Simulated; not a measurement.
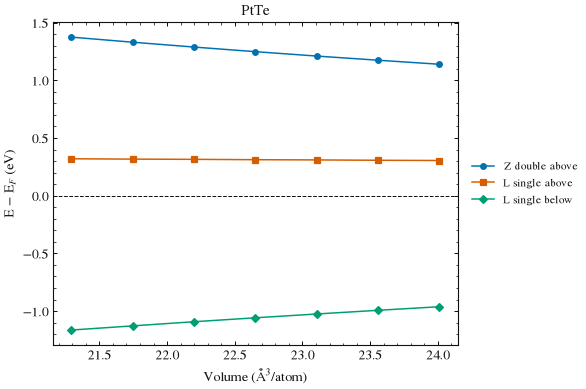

Levels at named k points against volume, from the Fermi level of each run. Each is named by its point, its degeneracy (spin aside) and its side of the Fermi level at the middle volume, where it is the nearest level on that side.

System: PtTe, space group R-3m (No. 166), 4 atoms in the primitive cell. The cell is scaled at fixed shape and fractional positions; at the middle volume, a = 3.963 Å, c = 19.983 Å (hexagonal axes). Computed with an electronic-structure code: PBEsol, built-in PAW, no spin polarisation, no spin-orbit coupling, 8×8×8 k mesh, 420 eV cutoff, Fermi-Dirac smearing of 0.05 eV.

> How does each level move against the Fermi level from 21.29 Å³/atom to 24.01 Å³/atom?

Z double above goes from +1.37 to +1.14 eV, L single above stays near +0.31 eV and L single below goes from −1.16 to −0.96 eV.

> Does any of these levels cross the Fermi level?

No: each stays on its side over the whole range; the nearest approach is 0.30 eV.

```
       volume  Z double above (eV)  L single above (eV)  L single below (eV)
21.29 Å³/atom                 1.37                 0.32                −1.16
21.75 Å³/atom                 1.33                 0.32                −1.13
22.20 Å³/atom                 1.29                 0.32                −1.09
22.65 Å³/atom                 1.25                 0.31                −1.06
23.10 Å³/atom                 1.21                 0.31                −1.02
23.56 Å³/atom                 1.17                 0.31                −0.99
24.01 Å³/atom                 1.14                 0.30                −0.96
```

Spin-orbit coupling is left out, which matters for Pt and Te. The PAW data sets were made with another functional. The Fermi level is that of this mesh and smearing. The pressure runs from 9 to −7 GPa along the series.

Run times: 7 timed runs behind this (PBEsol single point; inputs of 4 atoms) took 9.6 to 14 s of wall time each (median 11 s), on one thread of Intel Xeon at 2.3 GHz. Launch command: `dft run input.yaml --threads 1 --pin off --max-ram 3584MiB --backend cpu --events-out ev --progress --plain --runs-dir out`. The hosts were shared, so the times are rough. The program was a development build.
